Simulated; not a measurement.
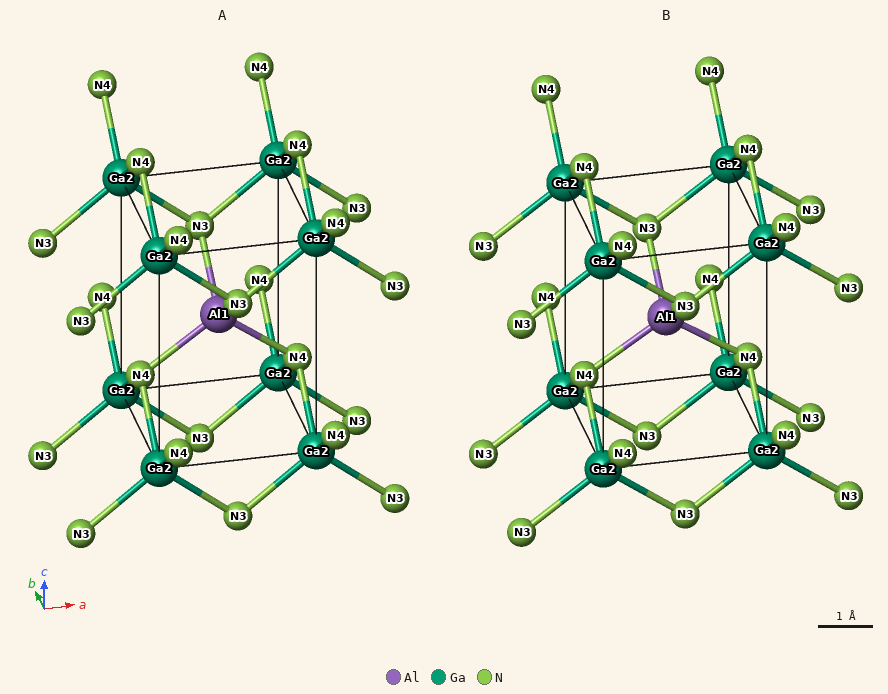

Two geometries of crystalline AlGaN2 (set up in P-4m2): one is the relaxed structure, the other was perturbed away from it. Style: ball-and-stick. Shown: the cell of the calculation, from a free direction.

The calculation used DFT PBE, scalar-relativistic, plane waves, PAW. (plane-wave cutoff 420 eV; k-point mesh 8 × 8 × 6; occupations gaussian; smearing width 0.02 eV; no spin polarisation)

Q: Which one is perturbed?

A: Structure A is the perturbed one. Uniaxial strain along a, −4.0 %, is applied. The b and c axes and the atoms are relaxed. Energy change: +17.5 meV per atom. Pressure: 0.0 GPa before, 4.3 GPa after. The principal stresses (compression positive) are 12.8 GPa along a and none across it. The gap on the k-mesh: 2.65 eV before, 2.54 eV after. The volume changes by −2.2 %, with a 3.168 → 3.042 Å (−4.0 %), b 3.168 → 3.157 Å (−0.4 %), c 4.463 → 4.562 Å (+2.2 %). N4 moves most relative to the cell: 0.015 Å along −c. By element the largest moves are N 0.015 Å, Ga 0.013 Å, Al 0.011 Å. Near-neighbour distances before and after: Al–N 1.908 → 1.885 to 1.905 Å, Ga–N 1.968 → 1.947 to 1.962 Å. The space group (tolerance 0.01 Å) goes from P-4m2 (No. 115) to Pmm2 (No. 25).

Wall time of the runs with 4 atoms in the input, where recorded: PBE single point, 2 s; PBE cell relaxation, 34 s. They ran on one thread of Intel Xeon 6975P-C (Granite Rapids). Launch command: `dft run input.yaml --threads 1 --pin off --max-ram 2560MiB --backend cpu --events-out ev --progress --plain --runs-dir out`. Each time covers all that its run computed. The hosts were shared, and the program was a development build.
